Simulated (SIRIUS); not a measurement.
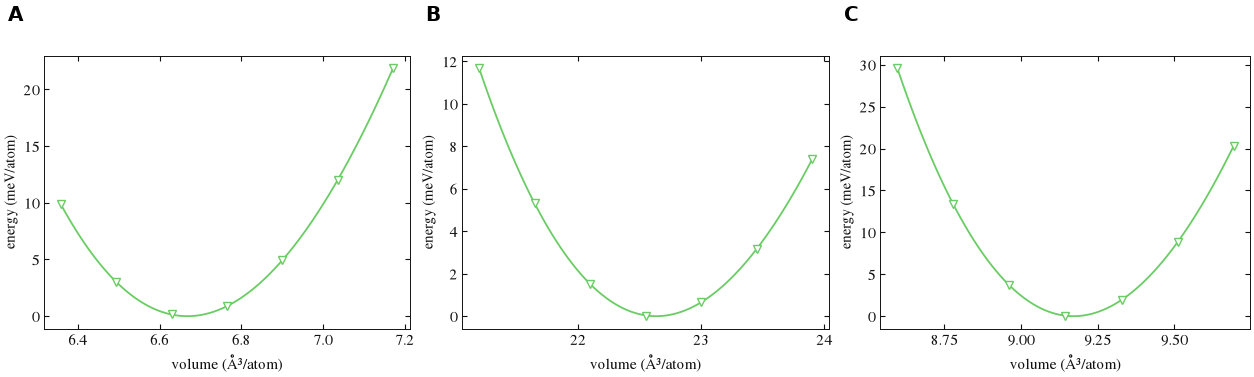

Each panel shows the energy against volume for one of these solids: BN, R3m (No. 160); Be₂C, Fm-3m (No. 225); Mg, P6_3/mmc (No. 194).

How it was computed, with SIRIUS 7.12.0: all-electron LAPW DFT, no spin polarisation; energies at scaled volumes of the given cell, shape and fractions fixed, counted from the fit's minimum, third-order Birch-Murnaghan fit. Level: PBEsol.

> Match the panels to the solids.

A is Be₂C (energy from 0.17 meV/atom to 21.87 meV/atom, V0 6.668 Å³/atom, B0 206 GPa); B is Mg (energy from 0.03 meV/atom to 11.67 meV/atom, V0 22.63 Å³/atom, B0 36.6 GPa); C is BN (energy from 0.05 meV/atom to 29.61 meV/atom, V0 9.171 Å³/atom, B0 238 GPa).

For BN, limits of the calculation: shape and atomic fractions are frozen while scaling, which makes layered, chain and framework solids too stiff.

For Mg, limits of the calculation: shape and atomic fractions are frozen while scaling, which makes layered, chain and framework solids too stiff.

Run times: 3 timed runs behind this (PBEsol equation of state; inputs of 2 to 4 atoms) took 4.7 to 14 min of wall time each, on one thread of various Arm Neoverse and Intel Xeon processors. The hosts were shared with other jobs.
